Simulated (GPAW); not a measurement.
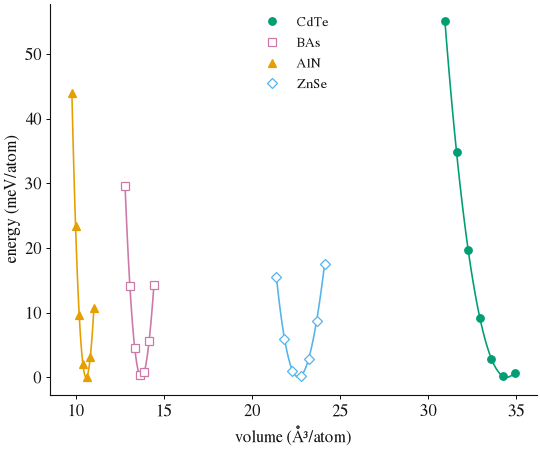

The figure shows the energy against volume, with one curve for each compound, for AlN, BAs, CdTe and ZnSe (all in space group F-43m (No. 216)).

How it was computed, with GPAW 26.7.0: PAW DFT in plane waves, on a grid or in atomic orbitals, no spin polarisation; energies at scaled volumes of the given cell, shape and fractions fixed, counted from the fit's minimum, third-order Birch-Murnaghan fit. Level: PBE with D3.

- occupations: Fermi–Dirac
- smearing width: 0.05 eV
- potentials: GPAW PAW data sets (gpaw data 1.2.1)

Settings that differ: CdTe: wave cutoff 600 eV, k mesh 6×6×6; BAs: wave cutoff 800 eV, k mesh 8×8×8; AlN: wave cutoff 800 eV, k mesh 10×10×10; ZnSe: wave cutoff 600 eV, k mesh 7×7×7.

The numbers behind the figure:

CdTe:
```csv
volume (Å³/atom),energy (meV/atom)
30.95,55.03
31.61,34.78
32.26,19.70
32.92,9.22
33.58,2.86
34.24,0.16
34.90,0.72
```

BAs:
```csv
volume (Å³/atom),energy (meV/atom)
12.81,29.54
13.08,14.13
13.35,4.59
13.63,0.34
13.90,0.84
14.17,5.64
14.44,14.28
```

AlN:
```csv
volume (Å³/atom),energy (meV/atom)
9.79,43.90
10.00,23.38
10.21,9.58
10.42,1.98
10.63,0.05
10.83,3.15
11.04,10.76
```

ZnSe:
```csv
volume (Å³/atom),energy (meV/atom)
21.39,15.47
21.85,5.99
22.30,1.04
22.76,0.13
23.21,2.81
23.67,8.72
24.12,17.51
```

Cost: 4 timed runs behind this (PBE+D3 equation of state; inputs of 2 atoms) took 53 to 66 s of wall time each, on one thread of various AMD EPYC, Arm Neoverse and Intel Xeon processors. The hosts were shared with other jobs, which can slow a run.
